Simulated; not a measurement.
A series of calculations on Ta$_{2}$C

Part 1: Vibrations

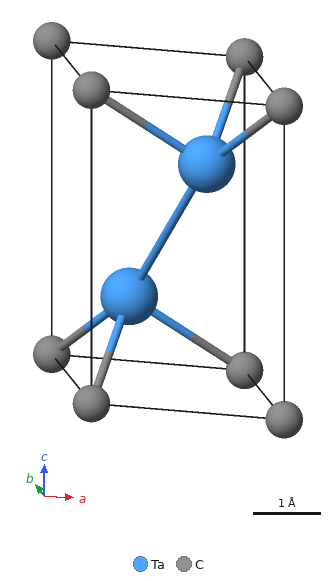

Phonons of crystalline Ta2C at 0.98 times its rest volume, space group P-3m1 (No. 164), at the zone centre. Style: ball-and-stick. Shown: the cell of the calculation, slightly off an axis.

Computed with DFT LDA, scalar-relativistic, plane waves, PAW. Set-up: plane-wave cutoff 420 eV; k-point mesh 18 × 18 × 10; occupations fermi dirac; smearing width 0.15 eV; no spin polarisation.

The frequencies depend somewhat on the k-mesh and the smearing.

Q: Which optical modes does it have, at what frequencies, and is it stable there?

A: The calculation's cell holds 3 atoms, so there are 6 optical modes, in 4 levels. The optical modes span E_g + A₁g + A₂u + E_u. No level is unstable.

```tsv
level	symmetry	frequency (cm⁻¹)	activity
1	E_g	134	Raman-active
2	A₁g	227	Raman-active
3	A₂u	673	infrared-active
4	E_u	690	infrared-active
```

In this calculation the crystal has no gap, so free carriers would screen its infrared response.

The modes drawn as arrows (one member of each degenerate set):

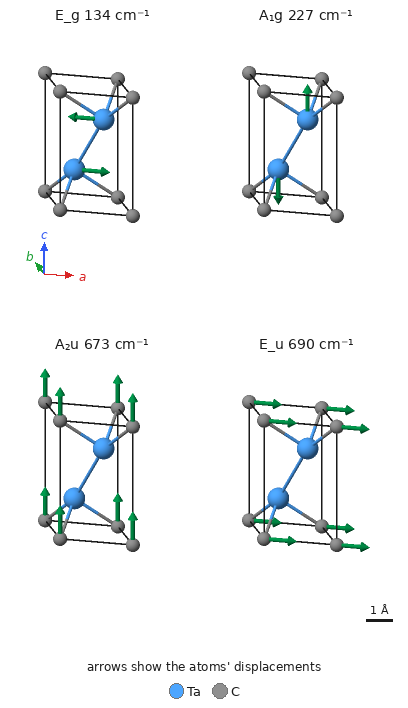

Part 2: Softest mode

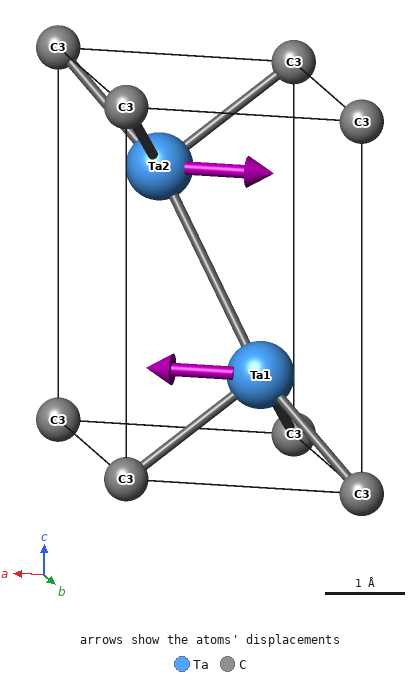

The lowest optical mode of solid Ta$_{2}$C, space group P-3m1 (No. 164), at the zone centre. The purple arrows give the relative displacements of the atoms. A ball-and-stick model of the cell of the calculation, seen from a free direction.

Computed with an electronic-structure code, DFT LDA, scalar-relativistic, plane waves, PAW.

Input file:
```yaml
crystal:
  lattice:
    - [3.0771279745, 0.0, 0.0]
    - [-1.5385639872, 2.6648709966, 0.0]
    - [0.0, 0.0, 4.8881533011]
  atoms:
    - { symbol: Ta, position: [0.3333333333, 0.6666666667, 0.2530795645] }
    - { symbol: Ta, position: [0.6666666667, 0.3333333333, 0.7469204355] }
    - { symbol: C, position: [0.0, 0.0, 0.0] }
basis:
  ecutwfc: 420
kpoints:
  mp_grid: { grid: [18, 18, 10] }
hamiltonian:
  xc: lda
scf:
  occupations: { method: fermi_dirac, width: 0.15 }
output:
  eigenvalues: true
phonons:
  method: dfpt
  eigenvectors: true
```

Launched with:
```bash
dft run input.yaml --threads 1 --pin off --max-ram 3072MiB --backend cpu --events-out ev --progress --plain --runs-dir out
```

The frequencies depend somewhat on the k-mesh and the smearing.

**Is the structure stable against all modes at this point?**

Yes: this softest mode has a real frequency, and so have all others here. That speaks for this wave vector alone: the rest of the zone isn't judged here. This is the E_g mode (doubly degenerate; one member of the set is drawn) at 130 cm⁻¹, the lowest optical level, Raman-active by symmetry. The C atoms stay at rest; atoms of one kind move against one another, with no net shift of their sublattice.

Part 3: Softest mode

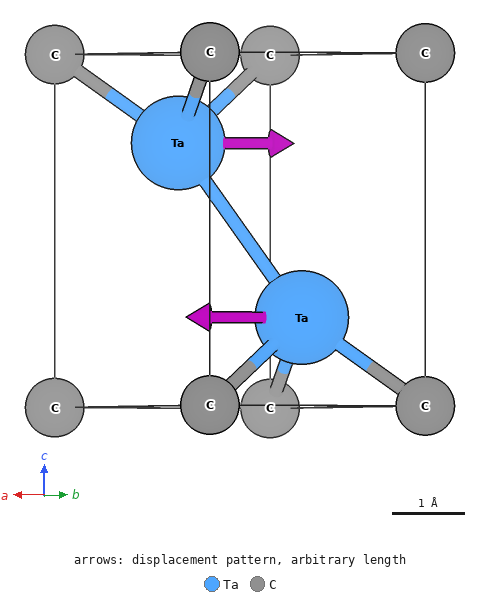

The lowest optical mode of crystalline Ta₂C at 1.02 times its rest volume, space group P-3m1 (No. 164), at the zone centre. The purple arrows are the displacements of the atoms (eigenvector over the root of the mass), of arbitrary overall length and sign. Style: ball-and-stick. Shown: the cell of the calculation, from a free direction.

Level of theory: DFT LDA, scalar-relativistic, plane waves, PAW.

The input:
```yaml
crystal:
  lattice:
    - [3.0976538952, 0.0, 0.0]
    - [-1.5488269476, 2.6826469654, 0.0]
    - [0.0, 0.0, 4.9200591353]
  atoms:
    - { symbol: Ta, position: [0.3333333333, 0.6666666667, 0.2518969655] }
    - { symbol: Ta, position: [0.6666666667, 0.3333333333, 0.7481030345] }
    - { symbol: C, position: [0.0, 0.0, 0.0] }
basis:
  ecutwfc: 420
kpoints:
  mp_grid: { grid: [18, 18, 10] }
hamiltonian:
  xc: lda
scf:
  occupations: { method: fermi_dirac, width: 0.15 }
output:
  eigenvalues: true
phonons:
  method: dfpt
  eigenvectors: true
```

Run as
```bash
dft run input.yaml --threads 1 --pin off --max-ram 3072MiB --backend cpu --events-out ev --progress --plain --runs-dir out
```

The frequencies depend somewhat on the k-mesh and the smearing.

Q: Is this crystal at a minimum with respect to the drawn distortion?

A: Yes: this softest mode has a real frequency, and so have all others here. That speaks for this wave vector alone: the rest of the zone isn't judged here. This is the E_g mode (doubly degenerate; one member of the set is drawn) at 3.79 THz, the lowest optical level, Raman-active by symmetry. The C atoms stay at rest; atoms of one kind move against one another, with no net shift of their sublattice.

Cost: 3 timed runs behind this (LDA phonon) needed 4.6 to 5.4 min of wall time each, on one thread of Arm Neoverse V1 or Arm Neoverse V2. The hosts were shared, and the program was a development build.
